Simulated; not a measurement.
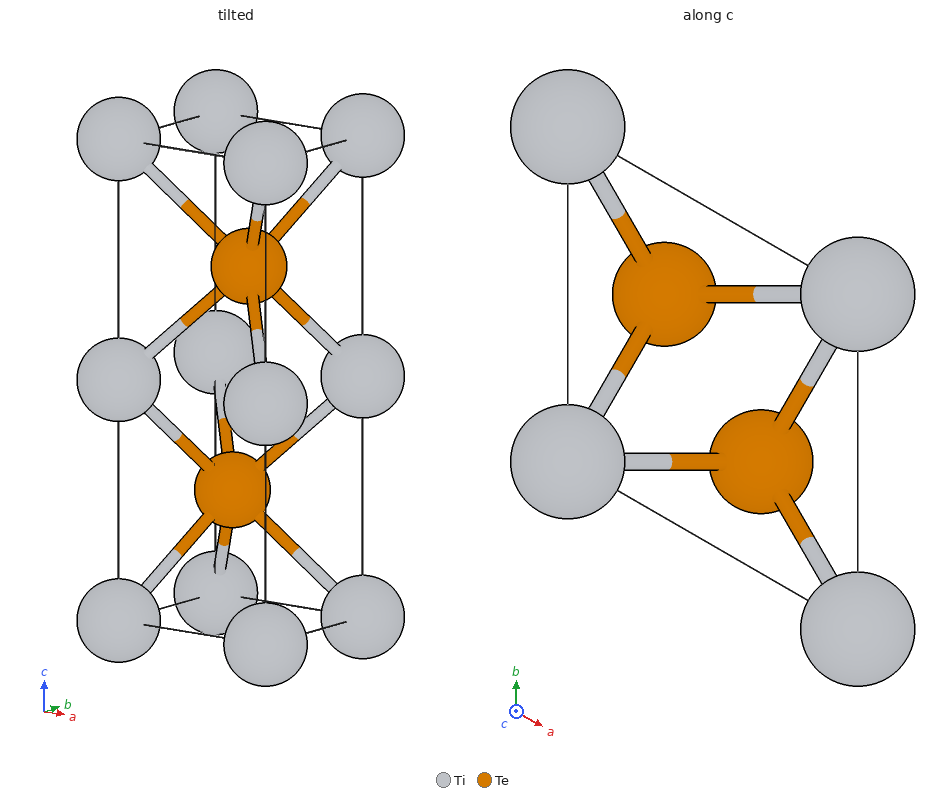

We look at a ball-and-stick model of the crystal slightly off an axis and along the c axis. The lines enclose the conventional unit cell; boundary atoms appear with their images. Cell: a = 3.68 Å, b = 3.68 Å, c = 7.27 Å, α = 90.00°, β = 90.00°, γ = 120.00°.

Starting structure: a structure as deposited in the Crystallography Open Database. Earlier steps of the study may have refined or changed the cell and positions. The program was used for an electronic-structure calculation on it.

Q: Explain the picture.

A: Formula: TiTe. The symmetry is that of P6_3/mmc (No. 194), on a primitive hexagonal lattice. The structure is of the kind named nickel arsenide (NiAs) type. Counting shared atoms by their share gives 2 Ti, 2 Te, or 4 atoms. Around each Ti lie six Te in a distorted octahedral arrangement at about 2.8 Å. Around each Te lie six Ti in a trigonal prismatic arrangement at about 2.8 Å. The bonds build a three-dimensional framework.

All computed values are from the program, DFT PBE, scalar-relativistic, plane waves, PAW. Settings: a kinetic-energy cutoff of 420 eV, a 12×12×6 k-point grid, Gaussian smearing of 0.1 eV, no spin polarisation.

Q: How large a gap does the method give, if there is one?

A: No gap: in this calculation bands cross the Fermi level.

Q: How charged are the atoms, by the Bader scheme?

A: Ti +1.17 e; Te -1.17 e.

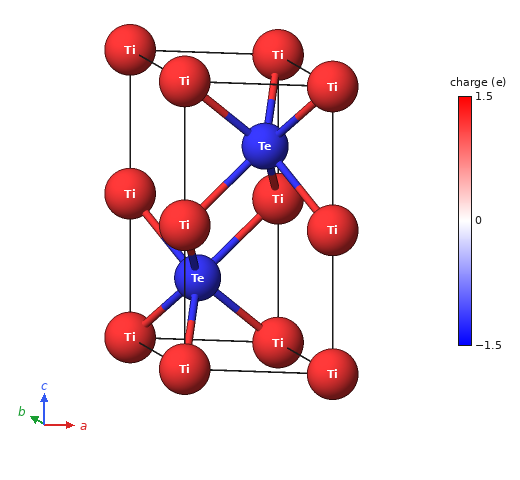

The atoms coloured by those charges. The run's cell of 4 atoms is drawn.

Q: Does the calculation find this structure at rest?

A: Yes. All forces vanish to within 0.01 eV/Å. The pressure is 0.0 GPa, close to zero.

Run time: the PBE single point behind this (4 atoms in its input) took 61 s (wall time) on one thread of Intel Xeon at 2.7 GHz, with a peak memory of 0.56 GiB. Launch command: `dft run input.yaml --threads 1 --pin off --max-ram 2560MiB --backend cpu --events-out ev --progress --plain --runs-dir out`. The host was shared with other jobs. The program was a development build.
